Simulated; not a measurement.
**A Fermi-surface study of Ba in space group Fm-3m**

```cif
data_structure
_symmetry_space_group_name_H-M 'P 1'
_symmetry_Int_Tables_number 1
_cell_length_a 4.5717
_cell_length_b 4.5717
_cell_length_c 4.5717
_cell_angle_alpha 60.000
_cell_angle_beta 60.000
_cell_angle_gamma 60.000
_cell_volume 67.56
loop_
_atom_site_label
_atom_site_type_symbol
_atom_site_fract_x
_atom_site_fract_y
_atom_site_fract_z
_atom_site_occupancy
Ba1 Ba 0.00000 0.00000 0.00000 1
```

Theory: DFT PBE, scalar-relativistic, plane waves, PAW; levels and slopes on a dense k mesh at the converged density. No spin polarisation. The levels come from a k mesh of 32×32×32 points. Cell and positions as given, without relaxation. The cell comes from a database of computed structures, not from a measurement.

## 1. The sheets

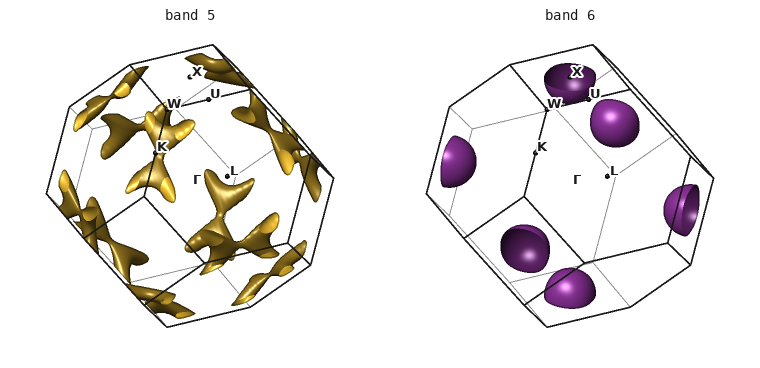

Fermi surface of this crystal. Each panel holds one band. The brighter face of a sheet looks towards empty states.

Summarise the topology of this Fermi surface.

Answer. Two bands cross the Fermi level; this is a three-dimensional metal.

Band 5: an open hole network that joins neighbouring zones in all directions (2.8 % of the zone).
Band 6: three electron pockets centred at X (each 0.94 % of the zone).
A pocket cut by a face of the zone is counted once with the part on the opposite face.
The shape of the surface of band 5 changes its kind within 0.05 eV of this level, so small parts may appear, vanish, join or separate.

How large are the density of states and the plasma frequency?

Answer. The density of states at the Fermi level is 1.7 states/eV per primitive cell. The intraband plasma frequency is 2.1 eV in all directions.

## 2. Cuts and bands

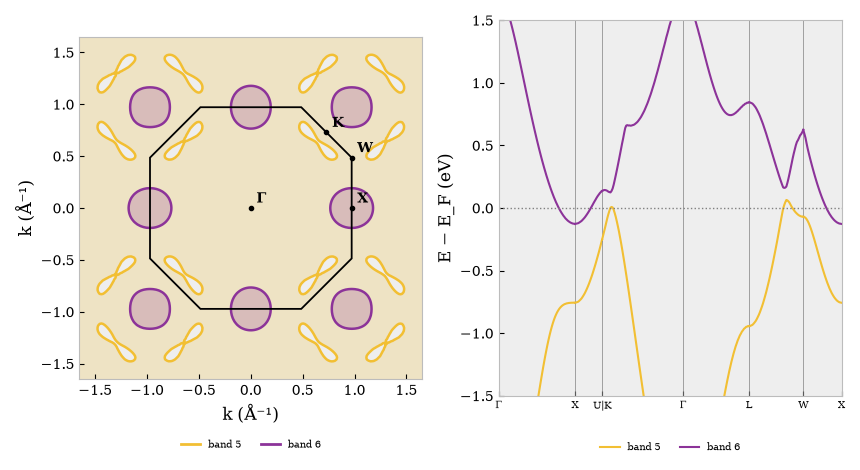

This crystal: cut through the Fermi surface in the plane through Γ, X and W, filled states shaded, and the bands that cross the Fermi level.

For each band, read its level at the labelled points (eV from the Fermi level).

Answer.
```tsv
band	Γ	X	L	W	K	U
band 5	below	−0.76	−0.94	−0.07	−0.25	−0.25
band 6	above	−0.13	+0.84	+0.62	+0.14	+0.14
```

Negative values are filled states; "above" and "below" lie outside the plotted window.

## 3. Nesting

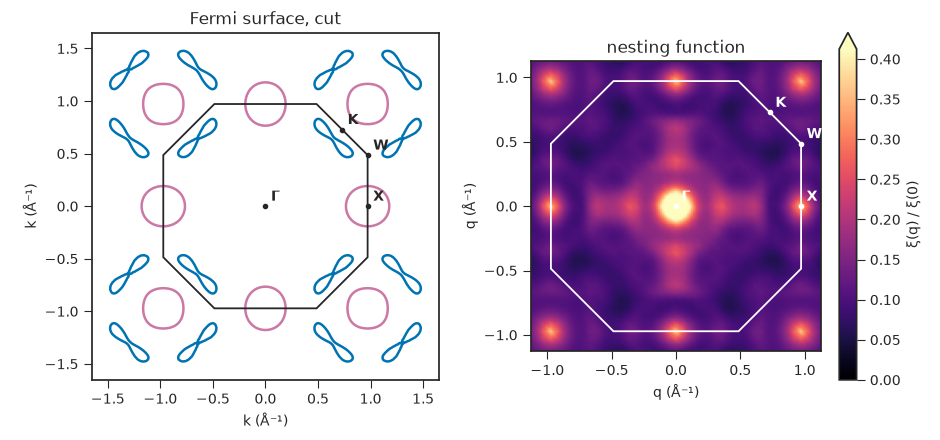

This crystal: a cut of the Fermi surface and the nesting function ξ(q) = Σ δ(ε_k) δ(ε_k+q) over all sheets (each δ a Gaussian as wide as the level changes between mesh points, at least 0.03 eV; heights depend on it), both in the plane through Γ, X and W.

Where is the strongest nesting away from q = 0?

Answer. The highest maximum lies at X, at q = (0.00, −0.50, −0.50) in units of the primitive reciprocal vectors. It reaches 0.38 of the value at q = 0, against a mean of 0.10. A peak of ξ alone doesn't prove an instability there.

## 4. Speeds

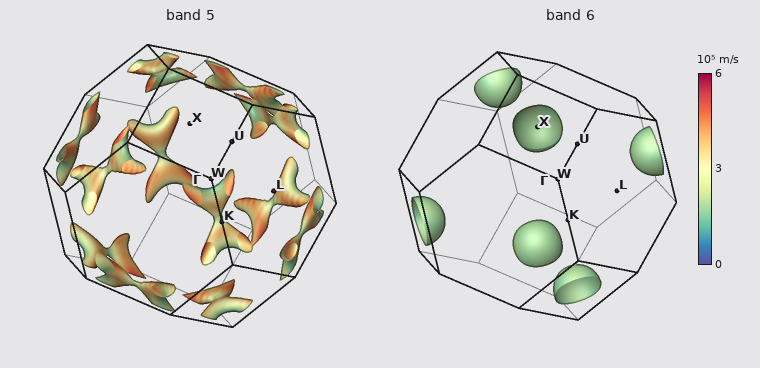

Fermi surface of this crystal, coloured by the Fermi speed.

How fast are the electrons on each sheet?

Answer. Band 5: 1.6 to 5.0 × 10⁵ m/s over most of the sheet, 3.1 × 10⁵ m/s on average over states. Band 6: 1.7 to 1.9 × 10⁵ m/s over most of the sheet, 1.8 × 10⁵ m/s on average over states.

Which of these bands adds most to the density of states at the Fermi level?

Answer. Band 5, with 1.0 of 1.7 states/eV per cell.

Spin-orbit coupling is left out; with Ba it can split, shift or remove sheets. Necks and pockets thinner than about two mesh steps aren't resolved, so separate pockets may in truth be joined.

The run (self-consistency and the dense mesh) took 17 s on 1 thread of Intel(R) Xeon(R) Platinum 8488C (Sapphire Rapids) (shared host), peak memory 0.64 GiB.
